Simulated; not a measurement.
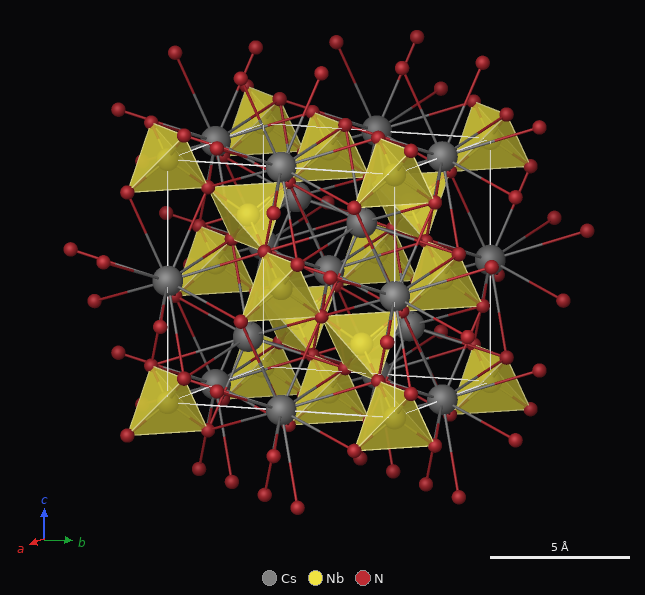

Crystal structure, polyhedral style, seen slightly off an axis. Atoms at the boundary of the conventional unit cell (the box) are drawn once for each face, edge or corner they touch. A few atoms beyond the faces are included.

CsNbN$_{2}$, space group Fd-3m (No. 227), a = 8.894 Å, b = 8.894 Å, c = 8.894 Å, α = 90.00°, β = 90.00°, γ = 90.00°. Its origin is a structure listed in the Materials Project. Earlier steps of the study, as a rule a relaxation of our own, may have changed the cell and positions, so they can lie some per cent off the listed ones. It went into a calculation with the program.

This one geometry was computed with an electronic-structure code (DFT, plane waves, PAW) at five levels of theory: PBE with spin-orbit coupling, PBE, r2SCAN, PBE0 and HSE06. It was relaxed beforehand with r2SCAN.

> Which level gives the highest pressure at this volume, and what does that say about its equilibrium volume?

Highest: PBE with spin-orbit coupling (1.7 GPa) and PBE (1.7 GPa), which points to the largest equilibrium volume. Lowest, with the smallest volume: PBE0 (-1.1 GPa) and HSE06 (-1.0 GPa). Levels within 0.5 GPa of each other can't be told apart.

> How does the band gap change with the level of theory?

PBE with spin-orbit coupling: a gap of 1.70 eV, indirect; PBE: a gap of 1.70 eV, indirect; r2SCAN: a gap of 2.01 eV, indirect; HSE06: a gap of 2.57 eV, indirect; PBE0: a gap of 3.25 eV, indirect.

> Collect the results in a table.

| level | cutoff (eV) | k-mesh of the run's cell | gap (eV) | pressure (GPa) |
| --- | --- | --- | --- | --- |
| PBE with spin-orbit coupling | 420 | 6×6×6 | 1.70 | 1.7 |
| PBE | 420 | 6×6×6 | 1.70 | 1.7 |
| r2SCAN | 500 | 6×6×6 | 2.01 | 0.0 |
| PBE0 | 420 | 4×4×4 | 3.25 | -1.1 |
| HSE06 | 420 | 4×4×4 | 2.57 | -1.0 |

Gaps are taken on the k-mesh, the band path or extra points of each run.

Cost: 5 timed runs behind this (inputs of 8 atoms) took 4.6 s to 2.2 min of wall time each (median 23 s), on 4 threads of Arm Neoverse V1. For example: PBE band structure, 4.6 s; r2SCAN single point, 5.6 s; HSE06 single point, 2.1 min; PBE0 single point, 2.2 min. Launch command: `dft run input.yaml --threads 4 --pin off --max-ram 5529MiB --backend cpu --events-out ev --progress --plain --runs-dir out`. Each time covers all that its run computed. The hosts were shared, and the program was a development build.
